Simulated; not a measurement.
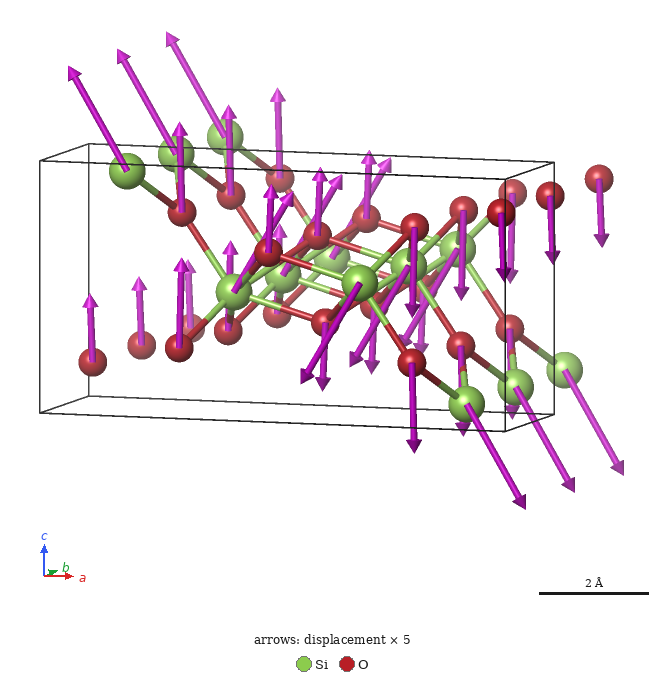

A relaxation of solid SiO2 (a generated structure, set up in Pnma) (coarse preliminary run). The starting structure is drawn; purple arrows show the displacements (the part carried along by the change of the cell is left out), 5 times their true length.

The picture is a ball-and-stick view of the cell of the calculation, repeated 1 × 3 × 1 with one cell outlined, seen slightly off an axis.

Case: Al → Si on all its sites, cell and atoms relaxed.

Level of theory: DFT PBEsol, scalar-relativistic, plane waves, PAW. Set-up: plane-wave cutoff 420 eV; k-point mesh 2 × 8 × 4; occupations gaussian; smearing width 0.1 eV; no spin polarisation; cell and atoms relaxed; force threshold 0.05 eV/Å; at most 60 steps.

### Describe the change and its energy.

The energy falls by 764 meV per atom in 6 accepted moves (8 points after the start). Largest force component: 8.7 eV/Å at the start, 0.011 eV/Å at the end. Pressure: −13.71 GPa at the start and −0.28 GPa at the end. At 2 points the geometry stayed and the basis and grid were re-selected for the new cell (energy shift of 3.5 meV per atom at most each time). The largest moves relative to the cell, 0.45 Å, are those of Si atoms. By element the largest moves are Si 0.45 Å, O 0.34 Å. The drawn cell changes as follows: a 9.034 → 8.701 Å (−3.7 %), b 2.812 → 2.677 Å (−4.8 %), c 4.672 → 4.376 Å (−6.3 %); the volume changes by −14.1 %. Among the contacts that change: Si–Si 3.269 → 2.731 Å, O–Si 2.038 → 1.769 Å, O–Si 1.756 → 1.777 Å, O–Si 1.770 → 1.789 Å. Among the angles between lasting bonds that change: O–Si–O 140.8° → 170.0°, O–Si–O 65.4° → 81.7°, Si–O–Si 114.6° → 98.3°. The space group stays Pnma (No. 62). Cost: 54 s on 2 threads of Arm Neoverse V1 (shared host), peak memory 0.45 GiB.
